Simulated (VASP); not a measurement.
System: TiH.

```cif
data_structure
_symmetry_space_group_name_H-M 'P 1'
_symmetry_Int_Tables_number 1
_cell_length_a 4.1032
_cell_length_b 4.1032
_cell_length_c 4.1032
_cell_angle_alpha 90.000
_cell_angle_beta 90.000
_cell_angle_gamma 90.000
_cell_volume 69.08
loop_
_atom_site_label
_atom_site_type_symbol
_atom_site_fract_x
_atom_site_fract_y
_atom_site_fract_z
_atom_site_occupancy
Ti1 Ti 0.00000 0.00000 0.00000 1
Ti2 Ti 0.50000 0.50000 0.00000 1
Ti3 Ti 0.50000 0.00000 0.50000 1
Ti4 Ti 0.00000 0.50000 0.50000 1
H1 H 0.50000 0.00000 0.00000 1
H2 H 0.00000 0.50000 0.00000 1
H3 H 0.00000 0.00000 0.50000 1
H4 H 0.50000 0.50000 0.50000 1
```

Space group Fm-3m; a cell that goes back to a database of computed crystals (as listed there, or changed since), not necessarily the ambient phase.

These are results of Kohn-Sham DFT of a periodic cell, LDA, VASP PAW LDA potentials, recommended (VASP), not measurements.

Question: What will maps of the valence pseudo-density and electron localisation function show?

Answer: Ti–H (2.05 Å): ρ at the midpoint is about 0.32 e/Å³; the ELF climbs to about 1 towards the hydrogen.
Ti–Ti (2.90 Å): the density is about 0.21 e/Å³ at the midpoint; the ELF is about 0.25 at the midpoint; no localised pair shows between them.

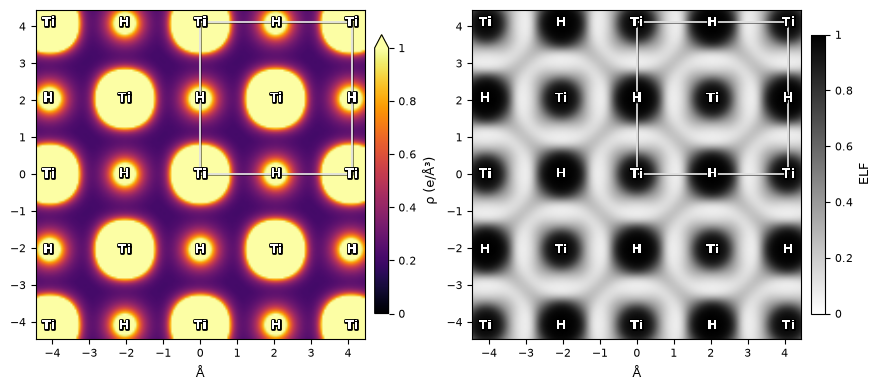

Computed valence pseudo-density and electron localisation function on the (010) plane of the conventional cell, in this order. 

Time and hardware: the LDA single point behind this (2 atoms in its input) took 19 s on one MPI rank of Intel Xeon Platinum 8488C (Sapphire Rapids). The command was `mpirun -np 1 vasp_std > vasp.out`. The host was shared with other jobs.
